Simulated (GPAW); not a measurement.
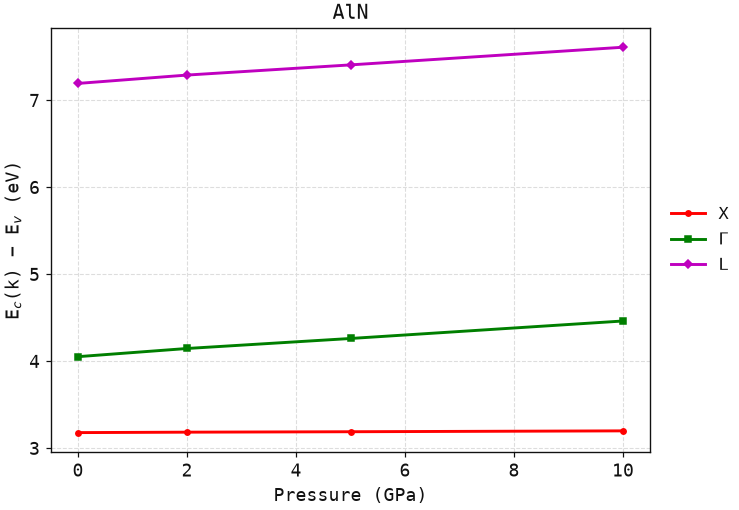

Lowest conduction level at each named k point, counted from the valence-band top at Γ.

System: zincblende AlN, space group F-43m, 2 atoms in the primitive cell. Cell and atoms are relaxed at each pressure; at 0 GPa, cubic a = 4.383 Å. Level of theory: PBEsol, PAW data sets generated in the run's folder for this functional, no spin polarisation, no spin-orbit coupling, 10×10×10 k mesh, 800 eV cutoff, Fermi-Dirac smearing of 0.05 eV; code GPAW 26.7.0.

Q: How does each level move from 0 GPa to 10 GPa?

A: X stays within 0.02 eV, Γ rises by 0.41 eV and L rises by 0.42 eV.

Q: What are the pressure coefficients?

A: Straight lines through the points have slopes of +2 at X, +41 at Γ and +41 at L (meV per GPa).

Q: Which of these conduction levels is lowest, and does that change?

A: The lowest is the one at X, over the whole range, so among these points the gap stays indirect.

The values:
```
pressure  X (eV)  Γ (eV)  L (eV)  volume (Å³/atom)
   0 GPa    3.18    4.05    7.19             10.53
   2 GPa    3.18    4.14    7.29             10.42
   5 GPa    3.19    4.26    7.40             10.28
  10 GPa    3.20    4.46    7.61             10.06
```

Later steps reuse the first step's grids. LDA, GGA and most meta-GGA functionals understate gaps. The usual form of AlN is wurtzite.

Cost: 4 timed runs behind this (PBEsol cell relaxation; inputs of 2 atoms) took 13 to 30 s of wall time each, on one thread of Arm Neoverse V2. The hosts were shared, so the times are rough.
